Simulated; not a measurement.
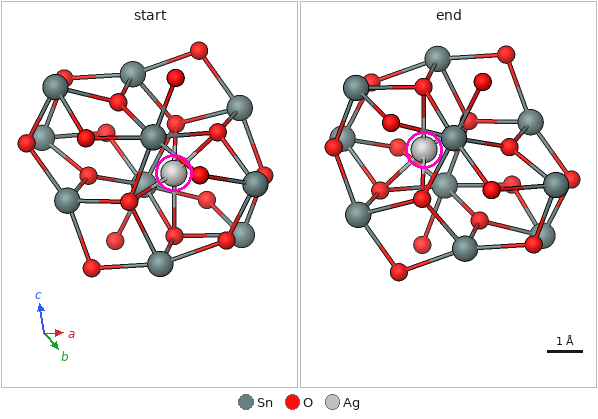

The two relaxed end points of a path for a defect cell of composition AgSn4O8 (cell charge +1) (13 atoms in the cell). The picture is a ball-and-stick view of the atoms within 4.4 Å of the middle of the path, seen from a free direction. The moving atom is ringed, with any periodic copies. Bonds to atoms that aren't drawn are left out.

Method: DFT PBE, scalar-relativistic, plane waves, PAW.

Input file:
```yaml
crystal:
  lattice:
    - [-4.8265176369, 0.0, 3.238166658]
    - [4.8265176369, 0.0, 3.238166658]
    - [0.0, 4.8283676022, -3.238166658]
  atoms:
    - { symbol: Sn, position: [0.2333318382, 0.7805165574, 0.5219951593] }
    - { symbol: Sn, position: [0.757512053, 0.2123959085, 0.4780399639] }
    - { symbol: Sn, position: [0.0354600455, 0.0150430999, 0.0447894983] }
    - { symbol: Sn, position: [0.4692475583, 0.4917274784, -0.0447614886] }
    - { symbol: O, position: [0.0455620515, 0.3327789478, 0.3393976865] }
    - { symbol: O, position: [0.4321309533, 0.7924960504, 0.2580609291] }
    - { symbol: O, position: [0.9163124726, 0.7581898306, 0.2149898051] }
    - { symbol: O, position: [0.4559284944, 0.2143041979, 0.1399405971] }
    - { symbol: O, position: [0.5733407443, 0.8169630175, 0.8600172514] }
    - { symbol: O, position: [0.0421818352, 0.2023523445, 0.7850101949] }
    - { symbol: O, position: [1.0333044563, 0.6751324535, 0.7418788351] }
    - { symbol: O, position: [0.4924052559, 0.2072342932, 0.6606671492] }
    - { symbol: Ag, position: [0.6213931489, 0.6224910482, 0.4999313775] }
total_charge: 1
basis:
  ecutwfc: 420
  xc_grid: 2
kpoints:
  mp_grid: { grid: [3, 3, 3], shift: [0.0, 0.0, 0.0] }
hamiltonian:
  xc: pbe
scf:
  occupations: { method: gaussian, width: 0.02 }
output:
  forces: true
neb:
  images: 5
  f_tol: 0.05
  max_iterations: 70
  order_check: false
  final_atoms:
    - { symbol: Sn, position: [0.2414786019, 0.788663321, 0.5219951593] }
    - { symbol: Sn, position: [0.7656440555, 0.2205279109, 0.4780399639] }
    - { symbol: Sn, position: [-0.0364889669, -0.0140090469, -0.0447614886] }
    - { symbol: Sn, position: [0.5297463984, 0.5093294528, 0.0447894983] }
    - { symbol: O, position: [-0.0344351213, 0.3259299759, 0.2580609291] }
    - { symbol: O, position: [0.5066187387, 0.793835635, 0.3393976865] }
    - { symbol: O, position: [0.9567999746, 0.7986773326, 0.2149898051] }
    - { symbol: O, position: [0.4256363992, 0.1840121027, 0.1399405971] }
    - { symbol: O, position: [0.5430542339, 0.7866765071, 0.8600172514] }
    - { symbol: O, position: [0.0826578503, 0.2428283596, 0.7850101949] }
    - { symbol: O, position: [0.953432856, 0.6682618933, 0.6606671492] }
    - { symbol: O, position: [0.5667463816, 0.2085743788, 0.7418788351] }
    - { symbol: Ag, position: [0.3774403293, 0.3785382286, 0.4999313775] }
```

Command:
```bash
dft run input.yaml --threads 4 --pin off --max-ram 10240MiB --backend cpu --events-out ev --progress --plain --runs-dir out
```

Question: What barrier does the band find between them, and by what path?

Answer: The barrier is about 0.177 eV in both directions, with image 3 at the top; the ends have the same energy. The Ag atom travels furthest, 1.58 Å from end to end, along [−1 −1 0], on a straight line. At the highest image its nearest neighbour (O) is 2.14 Å away, against 2.21 Å at the start, and the surrounding atoms stand up to 0.09 Å off the mean of their end positions. The band converged in 4 iterations. The largest component of the band force went from 1 to 0.038 eV/Å. The climbing image converged on the top of the path. Its curvatures weren't checked.

Energies of the converged images:

```tsv
image	path (Å)	E (eV)
0	0.00	0.000
1	0.35	0.045
2	0.69	0.132
3	1.04	0.177
4	1.39	0.132
5	1.74	0.045
6	2.08	0.000
```

The geometry at the top of the path:

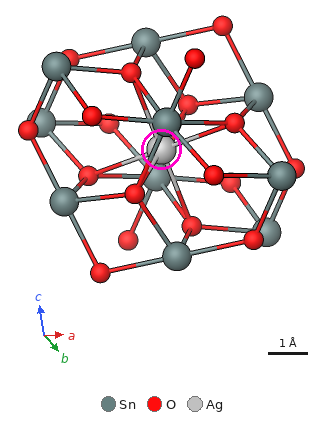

Limits of the set-up: the periodic images lie only 5.8 Å apart, so the values are limited by the cell's size; the cell is charged, on a uniform background, and energies carry no finite-size correction.

The run took 93 s on 4 threads of Intel(R) Xeon(R) Platinum 8488C (Sapphire Rapids), with other jobs on the host, peak memory 1.3 GiB.
